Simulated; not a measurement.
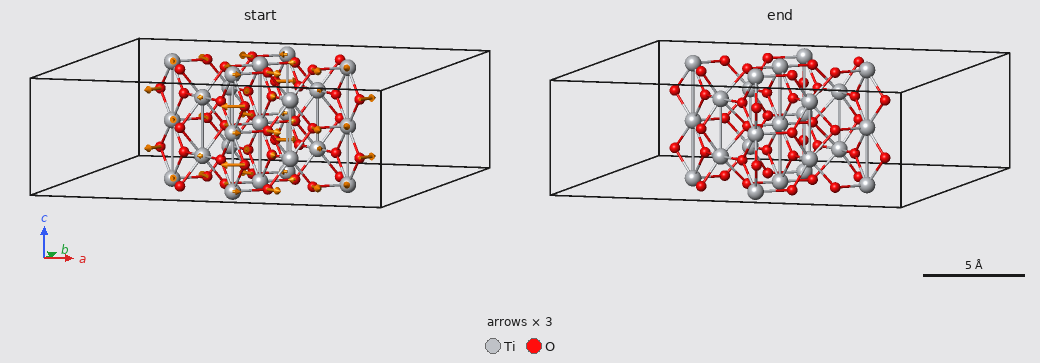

The structure of a wire of composition TiO$_{2}$ before (left) and after (right) a relaxation, at one scale. The orange arrows give the displacements (the part carried along by the change of the cell is left out), 3 times their true length.

Style: ball-and-stick. Shown: the 2 repeat of the cell, with the vacuum cut short (origin shifted), slightly off an axis.

Case: wire along [0 0 1], 27 atoms a period.

These are results of DFT PBEsol, scalar-relativistic, plane waves, PAW, not measurements.

The input:
```yaml
crystal:
  lattice:
    - [20.0, 0.0, 0.0]
    - [0.0, 20.3, 0.0]
    - [0.0, 0.0, 2.9392264225]
  atoms:
    - { symbol: Ti, position: [0.2704565587, 0.5, 0.0] }
    - { symbol: Ti, position: [0.5, 0.2738488263, 0.0] }
    - { symbol: Ti, position: [0.5, 0.5, 0.0] }
    - { symbol: Ti, position: [0.5, 0.7261511737, 0.0] }
    - { symbol: Ti, position: [0.7295434413, 0.5, 0.0] }
    - { symbol: Ti, position: [0.3852282794, 0.3869244132, 0.5] }
    - { symbol: Ti, position: [0.3852282794, 0.6130755868, 0.5] }
    - { symbol: Ti, position: [0.6147717206, 0.3869244132, 0.5] }
    - { symbol: Ti, position: [0.6147717206, 0.6130755868, 0.5] }
    - { symbol: O, position: [0.340331899, 0.3426915261, 0.0] }
    - { symbol: O, position: [0.340331899, 0.5688426998, 0.0] }
    - { symbol: O, position: [0.5698753403, 0.3426915261, 0.0] }
    - { symbol: O, position: [0.5698753403, 0.5688426998, 0.0] }
    - { symbol: O, position: [0.3153529391, 0.455767113, 0.5] }
    - { symbol: O, position: [0.5448963803, 0.2296159393, 0.5] }
    - { symbol: O, position: [0.5448963803, 0.455767113, 0.5] }
    - { symbol: O, position: [0.5448963803, 0.6819182866, 0.5] }
    - { symbol: O, position: [0.7744398216, 0.455767113, 0.5] }
    - { symbol: O, position: [0.4301246597, 0.4311573002, 0.0] }
    - { symbol: O, position: [0.4301246597, 0.6573084739, 0.0] }
    - { symbol: O, position: [0.659668101, 0.4311573002, 0.0] }
    - { symbol: O, position: [0.659668101, 0.6573084739, 0.0] }
    - { symbol: O, position: [0.2255601784, 0.544232887, 0.5] }
    - { symbol: O, position: [0.4551036197, 0.3180817134, 0.5] }
    - { symbol: O, position: [0.4551036197, 0.544232887, 0.5] }
    - { symbol: O, position: [0.4551036197, 0.7703840607, 0.5] }
    - { symbol: O, position: [0.6846470609, 0.544232887, 0.5] }
basis:
  ecutwfc: 420
kpoints:
  mp_grid: { grid: [1, 1, 11] }
hamiltonian:
  xc: pbesol
scf:
  occupations: { method: gaussian, width: 0.05 }
output:
  forces: true
  stress: true
  eigenvalues: true
  populations: true
  write_density: true
  write_potential: true
  elf: true
  volumetric_format: npy
relax:
  adjacent_minimum: "off"
  f_tol: 0.02
  max_steps: 45
  cell: { fix: [a, b, alpha, beta, gamma], stress_tol: 0.03 }
```

Command:
```bash
dft run input.yaml --threads 4 --pin off --max-ram 11264MiB --backend cpu --events-out ev --progress --plain --runs-dir out
```

Question: What changed between the two?

Answer: After 7 accepted moves (9 points after the start) the energy has fallen by 4.447 eV per cell of the calculation. Largest force component: 2.9 eV/Å at the start, 0.012 eV/Å at the end. At 2 points the geometry stayed and the basis and grid were re-selected for the new cell (energy shift of 20.6 meV per cell of the calculation at most each time). The largest moves relative to the structure's centre, 0.41 Å, are those of O15, O18, O23 and O26. Largest moves by element: O 0.41 Å, Ti 0.15 Å. Along the periodic axis the drawn cell goes c 5.878 → 5.775 Å (−1.8 %). Some distances before and after: Ti7–O25 1.976 → 1.776 Å, Ti6–O19 1.942 → 2.092 Å, Ti3–O13 1.976 → 1.837 Å, Ti6–O10 1.942 → 1.812 Å. Bond angles that change, for instance: Ti9–O13–Ti9 98.3° → 87.3°, Ti6–O10–Ti6 98.3° → 105.6°, Ti3–O16–Ti3 98.3° → 91.9°. The run took 6.1 min on 4 threads of Arm Neoverse V2, on a shared host, peak memory 3.9 GiB.
